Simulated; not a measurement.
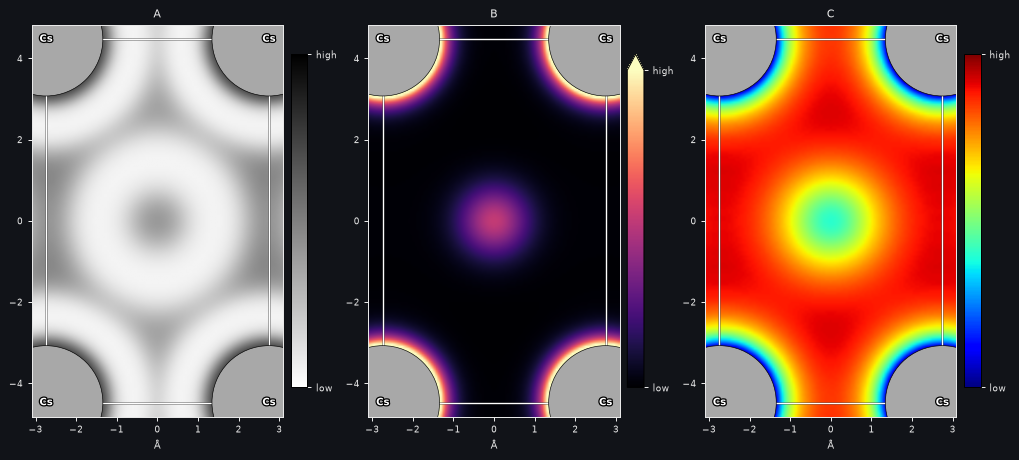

Cs: 3 fields on the (100) plane of the conventional cell, with unlabelled colour scales. Grey discs cover the atomic cores.

Space group P6₃/mmc; a cell that goes back to a database of computed crystals (as listed there, or changed since), not necessarily the ambient phase.

Theory: DFT PBE, scalar-relativistic, plane waves, PAW.

The calculation's input:

```
crystal:
  lattice:
    - [5.5663060538, 0.0, 0.0]
    - [-2.7831530269, 4.8205624479, 0.0]
    - [0.0, 0.0, 9.25847896]
  atoms:
    - { symbol: Cs, position: [0.33333333, 0.66666667, 0.25] }
    - { symbol: Cs, position: [0.66666667, 0.33333333, 0.75] }
basis:
  ecutwfc: 420
kpoints:
  mp_grid: { grid: [12, 12, 6] }
hamiltonian:
  xc: pbe
scf:
  occupations: { method: gaussian, width: 0.1 }
output:
  forces: true
  stress: true
  eigenvalues: true
  write_density: true
  write_potential: true
  elf: true
  volumetric_format: npy
relax:
  adjacent_minimum: "off"
  f_tol: 0.005
  max_steps: 80
  cell: { stress_tol: 0.05 }
```

Command:

```sh
dft run input.yaml --threads 1 --pin off --max-ram 2560MiB --backend cpu --events-out ev --progress --plain --runs-dir out
```

Below, planes, directions and counts refer to the conventional cell (a = 5.49 Å, b = 5.49 Å, c = 8.95 Å, α = 90.00°, β = 90.00°, γ = 120.00°).

The fields are those of the relaxed geometry.

Q: Match the panels to the quantities (electron localisation function, electrostatic potential energy of an electron and valence pseudo-density).

A: Panel A: electron localisation function. Panel B: valence pseudo-density. Panel C: electrostatic potential energy of an electron (low next to the atoms, rising into the space between them). From the grid: Cs–Cs (5.49 Å): the density is about 0.01 e/Å³ at the midpoint; the ELF is about 0.15 at the midpoint; no shared electron pair shows on this line.

Timing: a run of the PBE cell relaxation behind this (2 atoms in its input) took 36 s of wall time on one thread of Arm Neoverse V1. The host was shared, so the time is rough. The program was a development build.
